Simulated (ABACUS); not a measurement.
**Single-point calculation at one volume of an equation of state, with input and output: BN (part 2 of 2)**

The same run, continued: BN (P6₃mc, 4 atoms in the cell); Kohn-Sham DFT of a periodic cell, PBE, PseudoDojo NC SR 0.4.1 PBE standard, no spin polarisation (ABACUS 3.10.1); cutoff 1360.57 eV, 12×12×6 k-mesh, fermi-dirac of 0.05 eV. The structure derives from a Materials Project entry. It belongs to a series of runs on one base structure; here: volume scaled by 1.02.

**What the program printed, continued**
```
 LCAO ALGORITHM --------------- ION=   1  ELEC=   3--------------------------------

 Density error is 0.0192198175269
----------------------------------------------------------
     Energy           Rydberg                 eV
----------------------------------------------------------
 E_KohnSham     -53.5733771499       -728.9031903423
 E_Harris       -53.4484897367       -727.2040099131
 E_Fermi        0.8659674106         11.7820910660
----------------------------------------------------------

 LCAO ALGORITHM --------------- ION=   1  ELEC=   4--------------------------------

 Density error is 0.00195744307421
----------------------------------------------------------
     Energy           Rydberg                 eV
----------------------------------------------------------
 E_KohnSham     -53.5734793831       -728.9045812955
 E_Harris       -53.5808850961       -729.0053411905
 E_Fermi        0.8750411176         11.9055451833
----------------------------------------------------------

 LCAO ALGORITHM --------------- ION=   1  ELEC=   5--------------------------------

 Density error is 0.000219526563187
----------------------------------------------------------
     Energy           Rydberg                 eV
----------------------------------------------------------
 E_KohnSham     -53.5734818272       -728.9046145496
 E_Harris       -53.5743180818       -728.9159923775
 E_Fermi        0.8753830540         11.9101974672
----------------------------------------------------------

 LCAO ALGORITHM --------------- ION=   1  ELEC=   6--------------------------------

 Density error is 2.82703212481e-05
----------------------------------------------------------
     Energy           Rydberg                 eV
----------------------------------------------------------
 E_KohnSham     -53.5734818708       -728.9046151433
 E_Harris       -53.5731974956       -728.9007460194
 E_Fermi        0.8754423778         11.9110046091
----------------------------------------------------------

 LCAO ALGORITHM --------------- ION=   1  ELEC=   7--------------------------------

 Density error is 3.82586940118e-06
----------------------------------------------------------
     Energy           Rydberg                 eV
----------------------------------------------------------
 E_KohnSham     -53.5734818722       -728.9046151618
 E_Harris       -53.5735200862       -728.9051350902
 E_Fermi        0.8754607150         11.9112540988
----------------------------------------------------------

 LCAO ALGORITHM --------------- ION=   1  ELEC=   8--------------------------------

 Density error is 3.89301393394e-07
----------------------------------------------------------
     Energy           Rydberg                 eV
----------------------------------------------------------
 E_KohnSham     -53.5734818722       -728.9046151621
 E_Harris       -53.5734855414       -728.9046650830
 E_Fermi        0.8754592396         11.9112340259
----------------------------------------------------------

 LCAO ALGORITHM --------------- ION=   1  ELEC=   9--------------------------------

 Density error is 4.42340640753e-08
----------------------------------------------------------
     Energy           Rydberg                 eV
----------------------------------------------------------
 E_KohnSham     -53.5734818722       -728.9046151621
 E_KS(sigma->0) -53.5734818722       -728.9046151621
 E_Harris       -53.5734813770       -728.9046084247
 E_band         3.4448646828         46.8697885253
 E_one_elec     8.6199628747         117.2806116446
 E_Hartree      7.2661087061         98.8604806898
 E_xc           -17.3755962269       -236.4071148327
 E_Ewald        -52.0839572261       -708.6385926637
 E_entropy(-TS) -0.0000000000        -0.0000000000
 E_descf        0.0000000000         0.0000000000
 E_exx          0.0000000000         0.0000000000
 E_Fermi        0.8754590696         11.9112317124
----------------------------------------------------------

 charge density convergence is achieved
 final etot is -728.90461516 eV
 EFERMI = 11.911231712 eV

 STATE ENERGY(eV) AND OCCUPATIONS    NSPIN == 1
 1/76 kpoint (Cartesian) = 0.0000 0.0000 0.0000 (697 pws)
       1       -9.16495     0.00231481
       2       -5.21182     0.00231481
       3       0.180354     0.00231481
       4        8.74882     0.00231481
       5        8.74882     0.00231481
       6        10.5708     0.00231481
       7        10.8042     0.00231481
       8        10.8042     0.00231481
       9        19.0976    8.80413e-66
      10        19.0976    8.80413e-66
      11        19.2949    1.70184e-67
      12        20.1480    6.61863e-75

 2/76 kpoint (Cartesian) = -0.032415 0.018715 0.0000 (697 pws)
       1       -9.08951      0.0138889
       2       -5.11091      0.0138889
       3       0.318580      0.0138889
       4        8.07480      0.0138889
       5        8.47585      0.0138889
       6        10.2386      0.0138889
       7        10.4188      0.0138889
       8        10.6479      0.0138889
       9        18.8767    4.37592e-63
      10        19.3885    1.56941e-67
      11        19.5340    8.55250e-69
      12        20.6344    2.36654e-78

 3/76 kpoint (Cartesian) = -0.064829 0.037429 0.0000 (695 pws)
       1       -8.66588      0.0138889
       2       -4.79936      0.0138889
       3       0.747357      0.0138889
       4        6.45063      0.0138889
       5        7.82987      0.0138889
       6        8.84437      0.0138889
       7        9.97229      0.0138889
       8        10.2231      0.0138889
       9        18.4818    1.17804e-59
      10        19.8984    5.84844e-72
      11        20.0820    1.48588e-73
      12        21.5555    2.36194e-86

 4/76 kpoint (Cartesian) = -0.097244 0.056144 0.0000 (699 pws)
       1       -7.95702      0.0138889
       2       -4.33375      0.0138889
       3        1.44752      0.0138889
       4        4.52566      0.0138889
       5        7.10008      0.0138889
       6        7.11071      0.0138889
       7        9.23922      0.0138889
       8        9.67924      0.0138889
       9        18.0695    4.49737e-56
      10        20.0862    1.36826e-73
      11        20.7671    1.66526e-79
      12        21.6275    5.60088e-87

 5/76 kpoint (Cartesian) = -0.12966 0.074858 0.0000 (696 pws)
       1       -7.01455      0.0138889
       2       -3.88007      0.0138889
       3        2.35734      0.0138889
       4        2.80777      0.0138889
       5        5.38542      0.0138889
       6        6.48518      0.0138889
       7        8.25076      0.0138889
       8        9.18310      0.0138889
       9        17.7446    2.98545e-53
      10        19.6099    1.87493e-69
      11        21.1553    7.07113e-83
      12        22.0583        0.00000

 6/76 kpoint (Cartesian) = -0.16207 0.093573 0.0000 (682 pws)
       1       -5.95600      0.0138889
       2       -3.77711      0.0138889
       3        1.75349      0.0138889
       4        3.30452      0.0138889
       5        4.01596      0.0138889
       6        6.08608      0.0138889
       7        7.16103      0.0138889
       8        8.84689      0.0138889
       9        17.5576    1.25697e-51
      10        18.9904    4.50630e-64
      11        21.2819    5.62448e-84
      12        22.3667        0.00000

[... levels at 70 further k points ...]

 correction force for each atom along direction 1 is 0.00643982
 correction force for each atom along direction 2 is -0.00434512
 correction force for each atom along direction 3 is -6.27292e-07
------------------------------------------------------------------------------------------
 TOTAL-FORCE (eV/Angstrom)
------------------------------------------------------------------------------------------
                        N1         0.0000000000         0.0000000000        -0.0007335958
                        N2         0.0000000000         0.0000000000        -0.0007335958
                        B1         0.0000000000         0.0000000000         0.0007335958
                        B2         0.0000000000         0.0000000000         0.0007335958
------------------------------------------------------------------------------------------

----------------------------------------------------------------
 TOTAL-STRESS (KBAR)
----------------------------------------------------------------
       -62.6141664152        -0.0000000014         0.0000000000
        -0.0000000014       -62.6141664127        -0.0000000000
         0.0000000000        -0.0000000000       -71.7764020585
----------------------------------------------------------------
 TOTAL-PRESSURE: -65.668245 KBAR

 --------------------------------------------
 !FINAL_ETOT_IS -728.9046151620793808 eV
 --------------------------------------------
```

**Standard output**
```
ABACUS v3.10.1

               Atomic-orbital Based Ab-initio Computation at UStc

64
 UNIFORM GRID DIM        : 32 * 32 * 54
 UNIFORM GRID DIM(BIG)   : 8 * 8 * 27
 ---------------------------------------------------------
 Self-consistent calculations for electrons
 ---------------------------------------------------------
 SPIN    KPOINTS         PROCESSORS  THREADS     NBASE
 1       76              4           4           52
 ---------------------------------------------------------
 Use Systematically Improvable Atomic bases
 ---------------------------------------------------------
 ELEMENT ORBITALS        NBASE       NATOM       XC
 N       2s2p1d-6au      13          2
 B       2s2p1d-7au      13          2
 ---------------------------------------------------------
 Initial plane wave basis and FFT box
 ---------------------------------------------------------
 -------------------------------------------
 SELF-CONSISTENT :
 -------------------------------------------
 START CHARGE      : atomic
 ITER       ETOT/eV          EDIFF/eV         DRHO     TIME/s
 GE1     -7.27377359e+02   0.00000000e+00   1.7168e-01   2.20
 GE2     -7.28604568e+02  -1.22720861e+00   8.2328e-02   1.96
 GE3     -7.28903190e+02  -2.98622775e-01   1.9220e-02   2.14
 GE4     -7.28904581e+02  -1.39095324e-03   1.9574e-03   2.24
 GE5     -7.28904615e+02  -3.32540755e-05   2.1953e-04   1.86
 GE6     -7.28904615e+02  -5.93666138e-07   2.8270e-05   1.80
 GE7     -7.28904615e+02  -1.85694893e-08   3.8259e-06   2.14
 GE8     -7.28904615e+02  -2.45262696e-10   3.8930e-07   2.01
 GE9     -7.28904615e+02  -4.64036634e-12   4.4234e-08   1.76
----------------------------------------------------------------
 TOTAL-STRESS (KBAR)
----------------------------------------------------------------
       -62.6141664152        -0.0000000014         0.0000000000
        -0.0000000014       -62.6141664127        -0.0000000000
         0.0000000000        -0.0000000000       -71.7764020585
----------------------------------------------------------------
 TOTAL-PRESSURE: -65.668245 KBAR
```

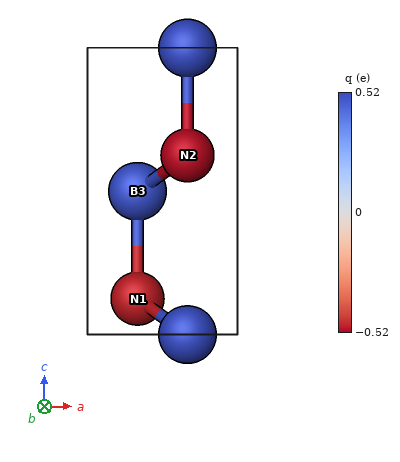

**Figure 1.** Mulliken charges, as the colour of each atom (ball-and-stick view of the cell of the calculation, along the b axis; atoms are numbered from 1 in the order of the input). By element: N −0.50 to −0.49 and B +0.49 to +0.50 e.

This output came from the following input.

**The input**
```
INPUT_PARAMETERS
suffix              BN
calculation         scf
basis_type          lcao
pseudo_dir          ./
orbital_dir         ./
symmetry            1
dft_functional      pbe
ecutwfc             100
pseudo_rcut         10
nspin               1
nbands              12
ks_solver           genelpa
smearing_method     fd
smearing_sigma      0.00367493
scf_thr             1e-07
scf_nmax            100
mixing_type         broyden
mixing_beta         0.7
cal_force           1
cal_stress          1
out_mul             1
```

**File STRU**
```
ATOMIC_SPECIES
N 14.0070 N.upf
B 10.8100 B.upf

NUMERICAL_ORBITAL
N_confined-atom_6au_2s2p1d.orb
B_confined-atom_7au_2s2p1d.orb

LATTICE_CONSTANT
1.8897261246

LATTICE_VECTORS
2.5708536019 0.0000000000 0.0000000000
-1.2854268010 2.2264245287 0.0000000000
0.0000000000 0.0000000000 4.2548482330

ATOMIC_POSITIONS
Direct

N
0.0
2
0.3333333333 0.6666666667 0.1252760000 1 1 1
0.6666666667 0.3333333333 0.6252760000 1 1 1

B
0.0
2
0.3333333333 0.6666666667 0.4997240000 1 1 1
0.6666666667 0.3333333333 0.9997240000 1 1 1
```

**File KPT**
```
K_POINTS
0
Gamma
12 12 6 0 0 0
```

Launched with:
```bash
OMP_NUM_THREADS=1 mpirun -np 4 abacus > log
```

**Key numbers**

- outcome: converged
- space group (tolerance 0.01 Å): P6₃mc (186)
- electrons treated: 16
- free energy: −728.9046 eV
- Fermi energy: 11.911 eV
- gap on the k-point mesh: 5.33 eV
- pressure: −6.57 GPa
- largest force (length of the vector): 0.001 eV/Å
- hardware: 4 threads of Intel Xeon @ 2.50GHz (Skylake/Cascade Lake), 189 GiB of memory available, shared host
- wall time: 23 s (CPU time 88 s)
- peak memory: 0.4 GiB

Points of doubt noted for this run: home made orbitals. The cell is under a tension of 6.6 GPa at this level, so it is not at its volume of zero pressure.
